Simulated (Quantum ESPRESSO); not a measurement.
**Energy of TlBiTe$_{2}$ along an even scaling of the cell**

System: TlBiTe$_{2}$ (R-3m, 4 atoms in the cell).
Method: Kohn-Sham DFT of a periodic cell, LDA, PseudoDojo 0.4.1 SR LDA standard, no spin polarisation (Quantum ESPRESSO 7.5).

The 7 runs differ only in the geometry, by an even scaling of the cell at fixed fractional positions. The structure derives from an entry of the Crystallography Open Database.

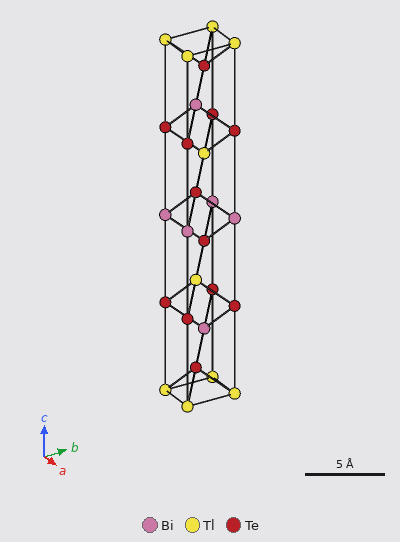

Figure 1. The structure of run 4 (ball-and-stick view of the cell 3 times as large as that of the calculation, set on its symmetry axes, seen slightly off an axis).

### Input of run 4
```
&CONTROL
  calculation = 'scf'
  prefix = 'pwscf'
  outdir = './tmp'
  pseudo_dir = './pseudo'
  tstress = .true.
  disk_io = 'nowf'
/
&SYSTEM
  ibrav = 0
  nat = 4
  ntyp = 3
  ecutwfc = 80
  nbnd = 40
  occupations = 'smearing'
  smearing = 'fd'
  degauss = 0.00367493
/
&ELECTRONS
  conv_thr = 8d-10
  electron_maxstep = 120
  mixing_beta = 0.5
/
ATOMIC_SPECIES
Bi   208.9804 Bi.upf
Tl   204.3800 Tl.upf
Te   127.6000 Te.upf
CELL_PARAMETERS angstrom
   2.2633308437    1.3067346719    7.7058774315
  -2.2633308437    1.3067346719    7.7058774315
   0.0000000000   -2.6134693437    7.7058774315
ATOMIC_POSITIONS crystal
Bi     0.5000000000    0.5000000000    0.5000000000
Tl     0.0000000000    0.0000000000    0.0000000000
Te     0.2500000000    0.2500000000    0.2500000000
Te     0.7500000000    0.7500000000    0.7500000000
K_POINTS automatic
5 5 5 0 0 0
```

Command:
```bash
OMP_NUM_THREADS=1 mpirun -n 2 pw.x -nk 2 -in pw.in > pw.out
```

Lattice vectors (Å) and fractional positions of run 4:
```
   2.263331    1.306735    7.705877
  -2.263331    1.306735    7.705877
   0.000000   -2.613469    7.705877
Bi  0.500000  0.500000  0.500000
Tl  0.000000  0.000000  0.000000
Te  0.250000  0.250000  0.250000
Te  0.750000  0.750000  0.750000
```

Run 6 differs from it as follows:
```diff
-   2.2633308437    1.3067346719    7.7058774315
-  -2.2633308437    1.3067346719    7.7058774315
-   0.0000000000   -2.6134693437    7.7058774315
+   2.2931149283    1.3239305211    7.8072821844
+  -2.2931149283    1.3239305211    7.8072821844
+   0.0000000000   -2.6478610422    7.8072821844
```

### Results, with one run withheld

| run | volume per atom (Å³) | free energy per atom, from the lowest run given (meV) | pressure (GPa) | gap on the mesh (eV) |
| --- | --- | --- | --- | --- |
| 1 | 32.135 | 0.00 | −0.44 | 0.13 |
| 2 | 32.819 | 3.90 | −1.39 | 0.18 |
| 3 | 33.502 | 11.62 | −2.23 | 0.23 |
| 4 | 34.186 | 22.72 | −2.98 | 0.27 |
| 5 | 34.870 | 36.81 | −3.63 | 0.32 |
| 6 | 35.553 | ? | ? | ? |
| 7 | 36.237 | 72.60 | −4.73 | 0.40 |

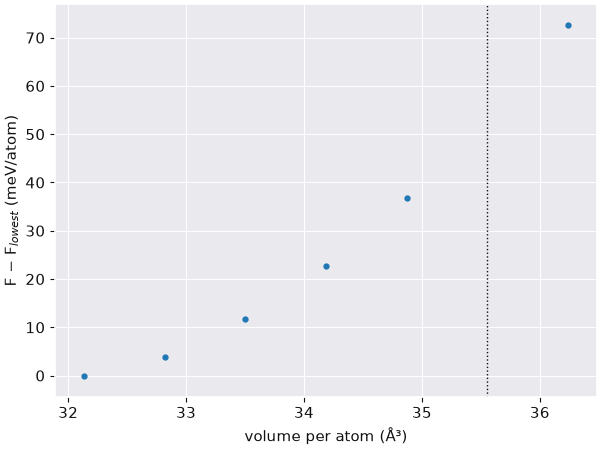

Figure 2. Free energy per atom of the runs given; the dotted line marks run 6.

Estimate the energy of run 6 from the others.

A cubic polynomial in V^(−2/3) (the Birch–Murnaghan form), fitted to the 6 runs given, misses them by under 0.01 meV per atom. With x = V^(−2/3) − 0.09544 Å⁻², it reads F = 17.958 − 8923.5 x + 1.0692e+06 x² + 3.9245e+06 x³ (meV per atom). At run 6 it gives 53.53 meV per atom, and the run itself gives 53.54. The slope of the fit gives a pressure −dF/dV of −4.21 GPa there, and the run prints −4.22 GPa. The fit has no minimum inside this range. The gap on the mesh goes, without turning, from 0.13 eV in run 1 to 0.40 eV in run 7; run 6 has 0.36 eV. These are gaps of this functional on this mesh, which can miss the band edges; they aren't the measured gap.

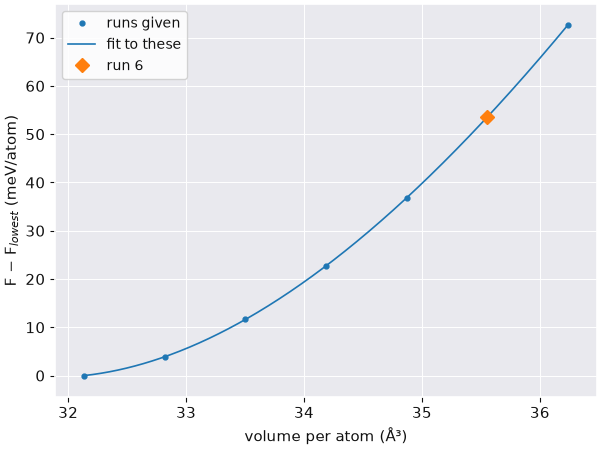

Figure 3. The fit and the withheld run.

### Some lines of the output (run 6)
```
[...]
     number of k points=    19  Fermi-Dirac smearing, width (Ry)=  0.0037
     total energy              =    -703.73695476 Ry
     total energy              =    -703.74708872 Ry
     total energy              =    -703.77545871 Ry
     total energy              =    -703.77628637 Ry
     total energy              =    -703.77631598 Ry
     total energy              =    -703.77631974 Ry
     total energy              =    -703.77631993 Ry
     total energy              =    -703.77631994 Ry
     the Fermi energy is     8.2829 ev
!    total energy              =    -703.77631994 Ry
     The total energy is F=E-TS. E is the sum of the following terms:
     Computing stress (Cartesian axis) and pressure
          total   stress  (Ry/bohr**3)                   (kbar)     P=      -42.16
```

Notes: Spin–orbit coupling is left out, which matters for Bi and Tl.

Timing: 7 timed runs behind this (LDA single point; inputs of 4 atoms) took 3.5 to 3.7 min of wall time each (median 3.6 min), on 2 MPI ranks of Arm Neoverse V1. The hosts were shared with other jobs, which can slow a run.
